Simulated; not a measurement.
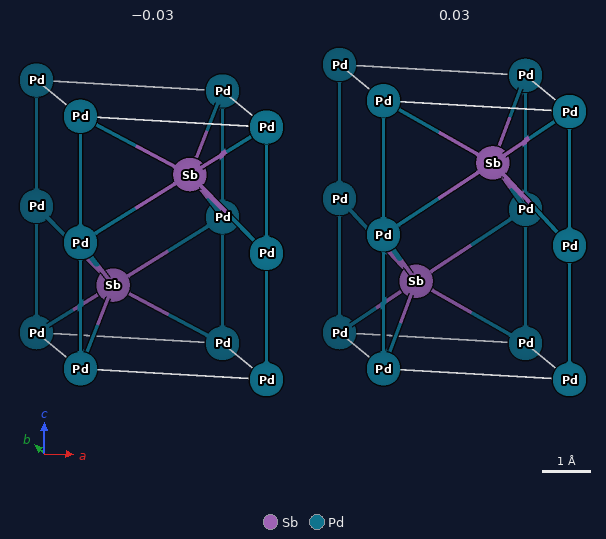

Crystalline SbPd (set up in P6_3/mmc), under strain along c alone (the other axes held, atoms fixed by symmetry), with energies (extrapolated to zero smearing) counted from the relaxed crystal, which is the row at zero. The picture shows the first and the last member. Style: ball-and-stick. Shown: the cell of the calculation, slightly off an axis.

Computed with an electronic-structure code: DFT PBEsol, scalar-relativistic, plane waves, PAW. (plane-wave cutoff 420 eV; k-point mesh 12 × 12 × 10; occupations gaussian; smearing width 0.1 eV; no spin polarisation)

```
strain  energy (meV/atom)  a (Å)  c (Å)
 −0.03              11.56  4.088  5.404
 −0.02               5.09  4.088  5.460
 −0.01               1.28  4.088  5.516
   0.0               0.00  4.088  5.571
  0.01                  ?      ?      ?
  0.02               4.32  4.088  5.683
  0.03               9.48  4.088  5.738
```

Question: Estimate the missing row from the others, and compare with the calculation.

Answer: A parabola through three neighbouring rows (0.0, 0.02, 0.03) gives, with Lagrange weights, (0.3333)(0.00) + (1.0000)(4.32) + (−0.3333)(9.48) = 1.16 meV/atom. The calculation gives 1.08 meV/atom (a = 4.088 Å, c = 5.627 Å). The estimate is 0.08 meV/atom too high. From the first member to the last: Pd–Pd 2.702 → 2.869 Å, Pd–Sb 2.719 → 2.762 Å.

The whole series:

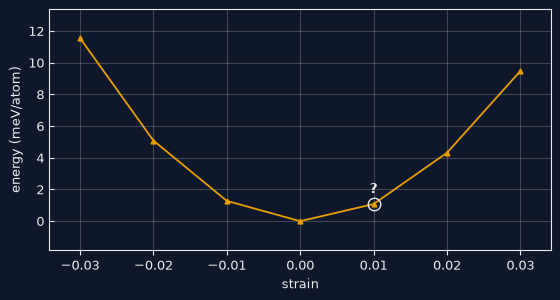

Each member starts from this one structure; whether another phase lies lower wasn't checked.

Timing: 7 of the runs behind this (PBEsol single point; inputs of 4 atoms) needed 17 to 25 s of wall time each (median 18 s), on one thread of Arm Neoverse V1. Launch command: `dft run input.yaml --threads 1 --pin off --max-ram 2560MiB --backend cpu --events-out ev --progress --plain --runs-dir out`. The hosts were shared, and the program was a development build.
